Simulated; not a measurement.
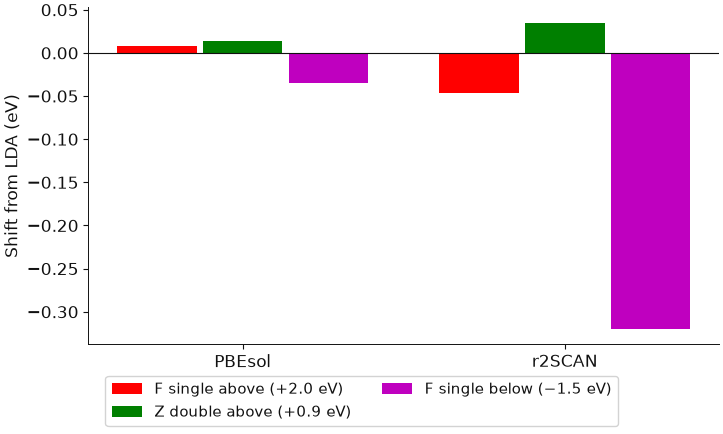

Levels near the Fermi level of Ti2CN, space group R-3m (No. 166), 4 atoms in the primitive cell (a = 3.027 Å, c = 14.867 Å (hexagonal axes)), a metal, by three methods on one cell, as shifts from LDA. Each level is counted from the Fermi level of its run and named by k point, degeneracy (spin aside) and side; the legend gives its LDA energy. In reduced coordinates of the cell that was run, F is (0.5, 0.5, 0) and Z is (0.5, 0.5, 0.5). The cell is at −13 GPa in LDA.

Which method departs most from LDA, and how?

r2SCAN: it moves F single above by −0.05 eV, Z double above by +0.04 eV and F single below by −0.32 eV. At these levels the other method stays within 0.03 eV of LDA.

| method | F single above (eV) | Z double above (eV) | F single below (eV) |
| --- | --- | --- | --- |
| LDA | 2.03 | 0.88 | −1.49 |
| PBEsol | 2.04 | 0.89 | −1.52 |
| r2SCAN | 1.99 | 0.91 | −1.81 |

Settings. LDA: all-electron LAPW, 10×10×10 k mesh, Fermi-Dirac smearing of 0.05 eV. PBEsol: all-electron LAPW, 10×10×10 k mesh, Fermi-Dirac smearing of 0.05 eV. r2SCAN: all-electron LAPW, 10×10×10 k mesh, Fermi-Dirac smearing of 0.05 eV. No run carries moments or holds spin-orbit coupling.

The cell comes from a database of computed structures, and whether it is the stable form of this composition wasn't checked. The Fermi levels are those of this mesh and smearing.

Wall-clock times with 4 atoms in the input: LDA band structure, 15 s on 2 threads of Intel Xeon 6975P-C (Granite Rapids); r2SCAN band structure, 16 s on 2 threads of Intel Xeon 6975P-C (Granite Rapids); PBEsol single point, 29 s on 2 threads of Arm Neoverse V2. The times give a sense of scale, and aren't a controlled comparison. The hosts were shared with other jobs. The program was a development build.
